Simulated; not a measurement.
Single-point calculation, with input and output: Sn

- system: Sn (4 atoms in the cell)
- method: DFT LDA, scalar-relativistic, plane waves, PAW, no spin polarisation

The structure derives from a Materials Project entry. It belongs to a series of runs on one base structure; here: the crystal above the cut slid by 0/6 a1 + 5/6 a2. Figures and captions count atoms from 1; the log counts them from 0 in places.

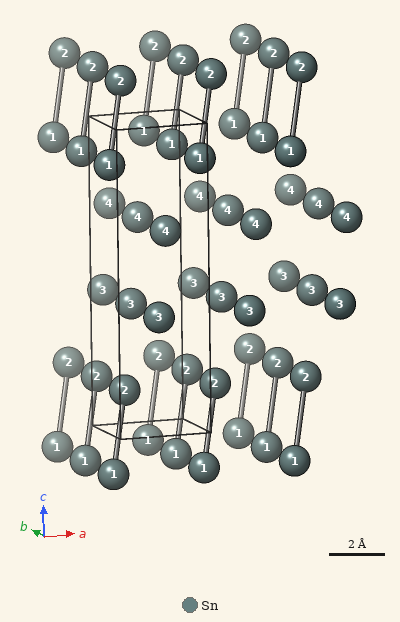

Fig. 1: The input geometry (ball-and-stick view of the cell of the calculation, repeated 3 × 3 × 1, seen slightly off an axis; atoms are numbered from 1 in the order of the input). An atom can appear more than once, as a periodic image.

### The input
```yaml
crystal:
  lattice:
    - [-1.726539, 1.775547, -2.338342]
    - [-1.726539, -1.775547, 2.338342]
    - [-1.4387825, 9.1736595, 6.6253023333]
  atoms:
    - { symbol: Sn, position: [0.0, -0.7291666667, 0.875] }
    - { symbol: Sn, position: [0.25, 0.6458333333, 0.125] }
    - { symbol: Sn, position: [0.5, 0.1875, 0.375] }
    - { symbol: Sn, position: [0.75, -0.2708333333, 0.625] }
basis:
  ecutwfc: 420
kpoints:
  mp_grid: { grid: [16, 16, 4] }
hamiltonian:
  xc: lda
scf:
  occupations: { method: gaussian, width: 0.15 }
output:
  forces: true
  stress: true
  eigenvalues: true
  write_density: true
  write_potential: true
  elf: true
  volumetric_format: npy
```

Machine: 2 threads of Intel Xeon @ 2.70GHz, 189 GiB of memory available, shared host.

Run as:
```bash
dft run input.yaml --threads 2 --pin off --max-ram 5120MiB --backend cpu --events-out ev --progress --plain --runs-dir out
```

### Output
```
Engine: dft, x86_64-unknown-linux-gnu
Pseudopotentials: kind: paw
Pseudopotential: Sn, paw, valence charge 14, recommended cutoff 420 eV (normal), Sn.paw
Functional definition: SPW92
  exchange = slater_x
  correlation = pw_c
Crystal: 4 atoms, lattice volume = 114.693 Å³
Basis set: ecut = 420 eV, 2233 PW (Γ)
Bands: 34, of which v1, the nominal top of the filled ones, is band 28 counted from 1 (27 counted from 0)
Symmetry: 2 space group operations
Space group: P-1 (ITA 2), of the structure as read, at distance tolerance 4.9e-5 Å
k-points: 516 of 1024
Non-local potential: Sn, projectors of the file, l = 0: 2, l = 1: 2, l = 2: 2, l = 3: 2
PAW form: soft (Blöchl's): semilocal exchange-correlation on the pseudo side does not see the compensation charge
PAW frozen core: Sn, regenerated for the run's functional, and the local potential with it (the file was generated under x = pbe(κ = 0.804, μ = 0.2195149727645171), c = pbe(β = 0.06672455060314922))
PAW one-centre angular grid: Sn, 590 points (default); XC on 64 Gauss nodes
Initial density: superposition of atomic densities (neutral atoms: chi_scale 0, normalization atom), corrected by the library's trained network
Initial wavefunctions: pseudopotential atomic-orbital guess
Functional: x = slater, c = lda
SCF iter   1: F=—  HF=-23517.782798 eV  |F-HF|=—  |Δ(HF+E_count)|=         —  Δρ=6.71e-3  dr2=2.42e-2  ethr=1.77e-3  ⟨swp⟩=7.2  Hψ=76921  notcnv=0
preconditioner: auto → Kerker (q_TF=auto, 2.421 Å⁻¹)  [metal: Δε(μ)=0.005 eV  Ē_g=18.952 eV  σ=0.150 eV  W_gap=0.02  n_scr=32 (ndim 8)  ℏωp=25.9 eV  f_vac=0.000  D(μ)=2.20/eV (n_scr^D=6)]
SCF iter   2: F=—  HF=-23517.772883 eV  |F-HF|=—  |Δ(HF+E_count)|=   9.91e-3  Δρ=3.35e-3  dr2=6.78e-3  ethr=4.32e-5  ⟨swp⟩=2.2  Hψ=35831  notcnv=0
SCF iter   3: F=—  HF=-23517.770709 eV  |F-HF|=—  |Δ(HF+E_count)|=   2.17e-3  Δρ=5.86e-4  dr2=5.28e-4  ethr=1.21e-5  ⟨swp⟩=2.0  Hψ=29571  notcnv=0
SCF iter   4: F=—  HF=-23517.770562 eV  |F-HF|=—  |Δ(HF+E_count)|=   1.47e-4  Δρ=1.10e-4  dr2=2.18e-5  ethr=9.43e-7  ⟨swp⟩=2.0  Hψ=21139  notcnv=0
SCF iter   5: F=—  HF=-23517.770555 eV  |F-HF|=—  |Δ(HF+E_count)|=   6.70e-6  Δρ=4.38e-5  dr2=2.20e-6  ethr=3.90e-8  ⟨swp⟩=2.2  Hψ=31573  notcnv=0
SCF iter   6: F=—  HF=-23517.770554 eV  |F-HF|=—  |Δ(HF+E_count)|=   7.42e-7  Δρ=1.46e-5  dr2=2.11e-7  ethr=3.93e-9  ⟨swp⟩=2.0  Hψ=31546  notcnv=0
SCF iter   7: F=-23517.770554 eV  HF=-23517.770554 eV  |F-HF|=1.92e-8  |Δ(HF+E_count)|=   9.60e-8  Δρ=4.12e-6  dr2=2.17e-8  ethr=1.79e-10  ⟨swp⟩=12.2  Hψ=127109  notcnv=0
SCF 1 converged in 7 iterations: F = -23517.770554 eV  dr2 = 2.17e-8
  greatest PAW one-centre occupation: 0.992 electrons in one spin orbital (limit 2), on the Sn atom at site 3 (counted from 0), in its partial waves of l = 2
```

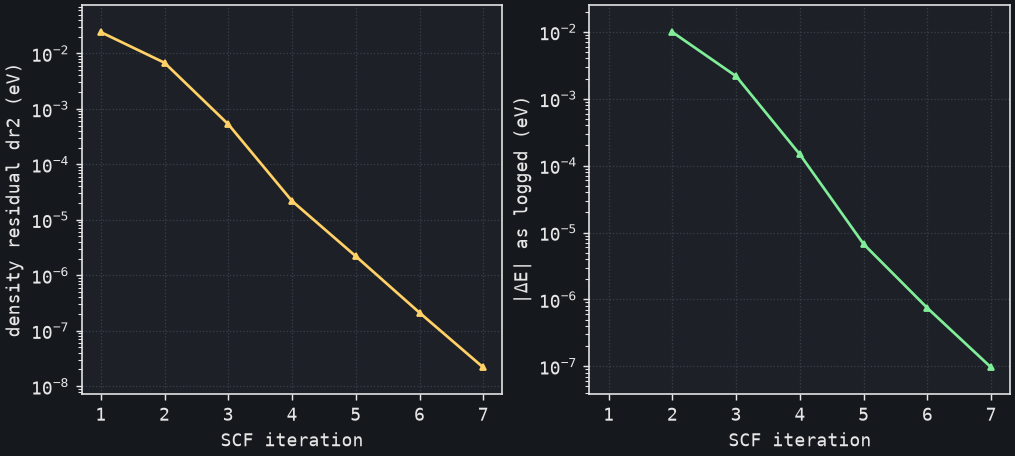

Fig. 2: Convergence of the self-consistent field: density residual dr2 and size of the energy change against the SCF iteration. The residual falls at every step.

```
SCF converged after 7 iterations
Free energy (F): -23517.770554 eV
Harris-Foulkes:  -23517.770554 eV  (|F-HF|=1.92e-8)
Internal energy: -23517.745822 eV  (E = F + TS)
E sigma→0 (E₀):  -23517.758188 eV
Entropy (-TS):   -0.024733 eV (-6.183 meV/atom)
Fermi energy:    9.789337 eV
--- Per-component energies (eV) ---
  E_band       = -378.718157
  E_kinetic    = 745.839768
  E_local      = -3470.153599  (includes V_loc(G=0)·N_el)
  E_nonlocal   = -113.946737
  E_hartree    = 2130.522992
  E_xc         = -1516.606067
  E_vxc        = -394.383040  (∫ρ·V_xc dr)
  E_paw        = -15971.172841  (= ΣΔE_a)
  E_vpaw       = -1407.131897  (= ΣTr[D̂ρ^β])
  E_aug_tail   = -0.000002  (compensation charges beyond the density's cutoff)
  E_ewald      = -5323.928930
  E_core_change = 1.699593  (= ΣΔE_core)
  E_smearing   = -0.024733  (= −TS)
  E_closure    = 0.000000  (closes the sum)
  Σ components = -23517.770554   (vs F -23517.770554, Δ=0.00e0)
--- Forces (eV/Å), atoms counted from 1 ---
  atom   1  Sn     0.03439599    -0.07072493    -0.05770808
  atom   2  Sn    -0.03439599     0.07072493     0.05770808
  atom   3  Sn    -0.01190147     0.01115851     0.00016119
  atom   4  Sn     0.01190147    -0.01115851    -0.00016119
  max |Σ_I F_I| component: 0.00e0 eV/Å
--- Stress (GPa, compression-positive) ---
       -4.672889      -0.011479      -0.200931
       -0.011479      -4.921452       0.175049
       -0.200931       0.175049      -4.717458
  P = ⅓ Tr σ = -4.7706 GPa (-47.706 kbar)
--- Band table (eV; the first three rows and the last of 516) ---
  k-point 0: bands = ["-11.6617", "-11.6457", "-11.6415", "-11.6394", "-11.6362", "-11.6283", "-11.6217", "-11.6217", "-11.6166", "-11.6165", "-11.6017", "-11.5945", "-11.5874", "-11.5554", "-11.5515", "-11.5495", "-11.5450", "-11.5218", "-11.5153", "-11.4809", "-1.0062", "0.1840", "0.1997", "2.8754", "5.4308", "10.5148", "10.5361", "14.8711", "15.7614", "15.8137", "15.8479", "15.9367", "16.4663", "16.5701"]
  k-point 1: bands = ["-11.6599", "-11.6471", "-11.6411", "-11.6393", "-11.6360", "-11.6277", "-11.6231", "-11.6218", "-11.6182", "-11.6146", "-11.6013", "-11.5947", "-11.5865", "-11.5676", "-11.5558", "-11.5463", "-11.5284", "-11.5256", "-11.5129", "-11.4845", "-0.9310", "-0.3306", "0.8537", "2.4325", "6.0272", "8.8214", "12.3484", "14.9315", "15.4377", "15.7529", "15.9148", "15.9844", "16.3166", "16.3574"]
  k-point 2: bands = ["-11.6572", "-11.6495", "-11.6406", "-11.6391", "-11.6357", "-11.6274", "-11.6237", "-11.6224", "-11.6186", "-11.6140", "-11.6011", "-11.5949", "-11.5841", "-11.5772", "-11.5567", "-11.5403", "-11.5330", "-11.5159", "-11.5113", "-11.4897", "-0.7058", "-0.7055", "1.6196", "1.6413", "7.2814", "7.2941", "14.1998", "14.2341", "15.0675", "15.1971", "15.7277", "16.1017", "16.2210", "16.6911"]
  k-point 515: bands = ["-11.6994", "-11.6640", "-11.6573", "-11.6551", "-11.6426", "-11.6321", "-11.6189", "-11.6083", "-11.5941", "-11.5690", "-11.5665", "-11.5347", "-11.5285", "-11.5184", "-11.5075", "-11.5001", "-11.4923", "-11.4822", "-11.4777", "-11.4600", "2.7199", "3.3695", "3.5504", "5.2042", "5.6422", "6.8066", "6.9453", "7.1211", "10.5098", "11.5097", "11.6531", "11.7829", "12.8057", "12.8945"]
```

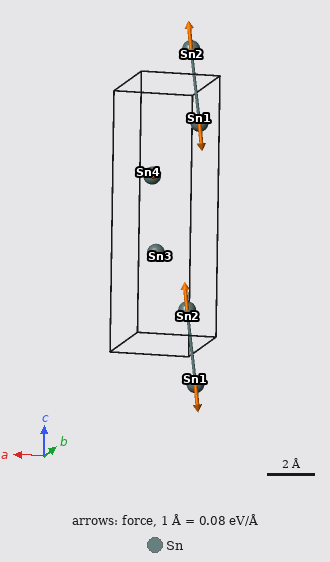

Fig. 3: Forces on the atoms as orange arrows (ball-and-stick view of the cell of the calculation, seen at an oblique angle; atoms are numbered from 1 in the order of the input). The largest act on Sn1, Sn2 (0.10 eV/Å). The geometry is not a stationary point of this energy.

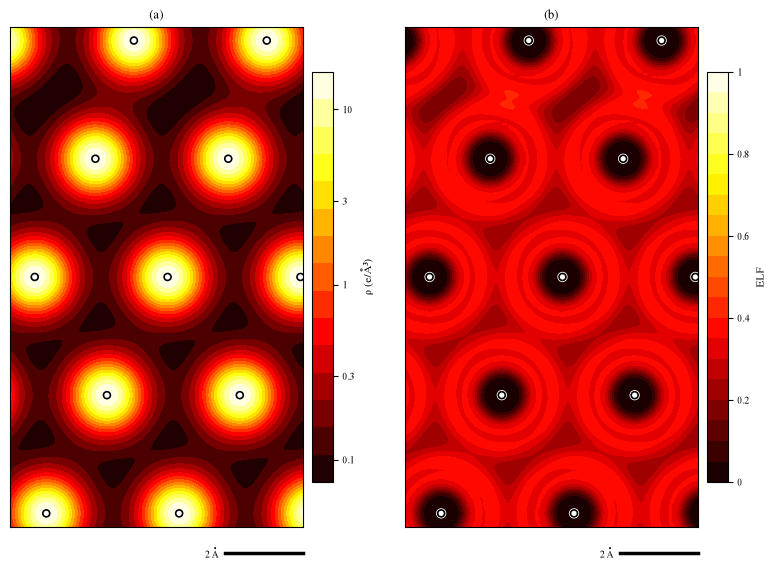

Fig. 4: (a) valence electron density; (b) electron localisation function on the (101) plane of the conventional cell. Circles mark the nuclei in the plane (Sn). Atoms in the plane: Sn. Sn–Sn (3.19 Å): ρ is about 0.19 e/Å³ halfway; the ELF is about 0.40 at the midpoint, which marks metallic bonding. Away from the nuclei the density in this plane falls to 0.07 e/Å³ at its lowest. The plotted fields are those of the smooth pseudo-waves, so they aren't physical inside the PAW spheres.

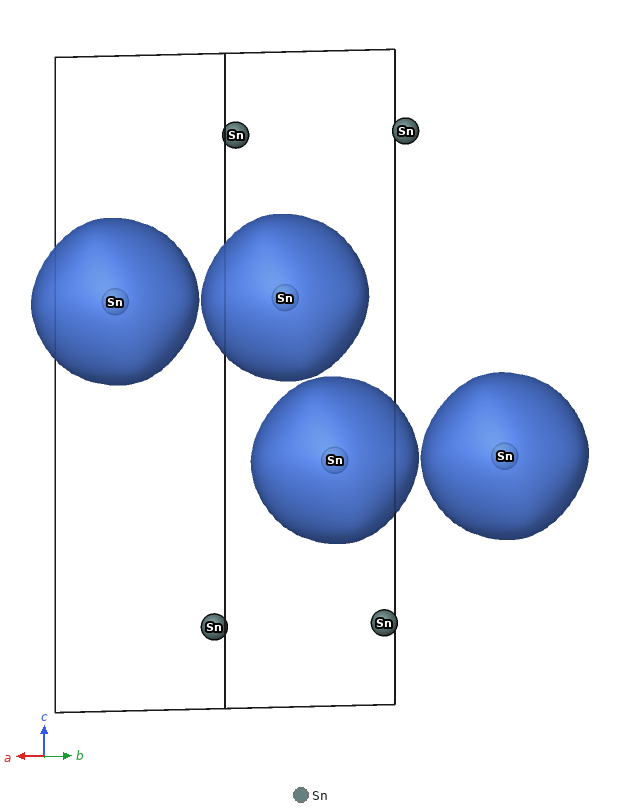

Fig. 5: Isosurface of the valence pseudo-density at 0.15 e/Å³ (blue), seen along [110]. Sticks mark near contacts. The outline is the cell set on symmetry axes. At this value the density breaks into separate islands; it holds about 90 % of the electrons treated as valence (semicore included). On the grid the lowest density along these lines, outside the cores, is 0.19 e/Å³ (Sn–Sn, 3.19 Å).

### Summary

```csv
quantity,value
outcome,converged
space group (tolerance 0.01 Å),P-1 (2)
electrons treated,56
free energy,−23517.7706 eV
Fermi energy,9.789 eV
gap on the k-point mesh,none (metallic)
pressure,−4.77 GPa
largest force (length of the vector),0.098 eV/Å
wall time,67 s (CPU time 2.2 min)
peak memory,1.4 GiB
```
